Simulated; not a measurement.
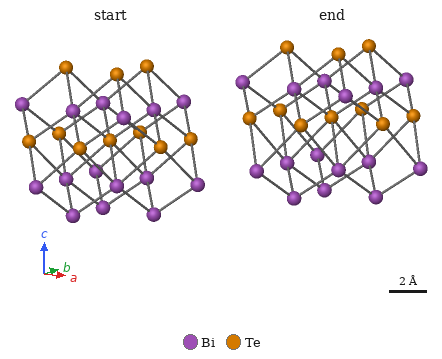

The structure of solid Bi₄Te₃ (set up in R-3m) before (left) and after (right) a relaxation, at one scale.

A ball-and-stick model of the atoms within 5.8 Å of the atom that moves most (axes of the conventional cell (3 times the calculation's cell)), seen slightly off an axis. Lengths and directions refer to the drawn axes.

Theory: DFT PBE, scalar-relativistic, plane waves, PAW. Set-up: plane-wave cutoff 420 eV; k-point mesh 12 × 12 × 12; occupations gaussian; smearing width 0.01 eV; no spin polarisation; cell and atoms relaxed; force threshold 0.005 eV/Å; at most 80 steps.

### What changed between the two?

The run was cut off at its time limit before it had confirmed the relaxation, so the last structure need not be the relaxed one. The largest moves relative to the cell, 0.27 Å, are those of Te atoms. By element the largest moves are Te 0.27 Å, Bi 0.16 Å. Cell: a = b 4.451 → 4.508 Å (+1.3 %), c 41.888 → 42.995 Å (+2.6 %). Volume +5.3 %. Some distances before and after: Bi–Te 3.404 → 3.692 Å, Bi–Te 3.328 → 3.290 Å, Bi–Bi 3.099 → 3.085 Å, Bi–Te 3.119 → 3.112 Å. Bond angles that change, for instance: Te–Bi–Te 83.9° → 86.5°, Te–Bi–Te 92.4° → 90.3°, Bi–Bi–Bi 91.8° → 93.9°. The space group stays R-3m (No. 166). After 4 geometry steps the energy has fallen by 0.169 eV per cell of the calculation. Largest force component: 0.39 eV/Å at the start, 0.012 eV/Å at the end. Pressure: 0.97 GPa at the start and −0.02 GPa at the end.
